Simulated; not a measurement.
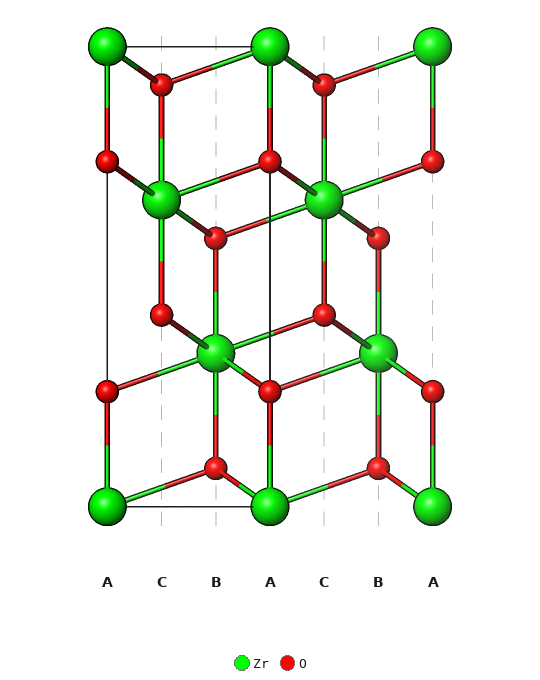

The picture looks along a close-packed row of the hexagonal mesh; [111] points upwards. The dashed lines mark the three columns A (0, 0), B (1/3, 2/3) and C (2/3, 1/3). The box is the hexagonal cell of the face-centred cubic lattice. The sequence starts with the first layer at or above the cell's origin.

ZrO2: a calculation's input that goes back to an entry of the Crystallography Open Database (an earlier step may have relaxed or displaced it).

Read off the stacking sequence over one period.

Answer. Zr(A) – O(B) – O(A) – Zr(B) – O(C) – O(B) – Zr(C) – O(A) – O(C) (nine layers in 8.82 Å).

The calculation behind this (3 atoms in its input) took 2.5 s (wall time) on 2 threads of Arm Neoverse V2, with a peak memory of 0.27 GiB. The host was shared, and the program was a development build.
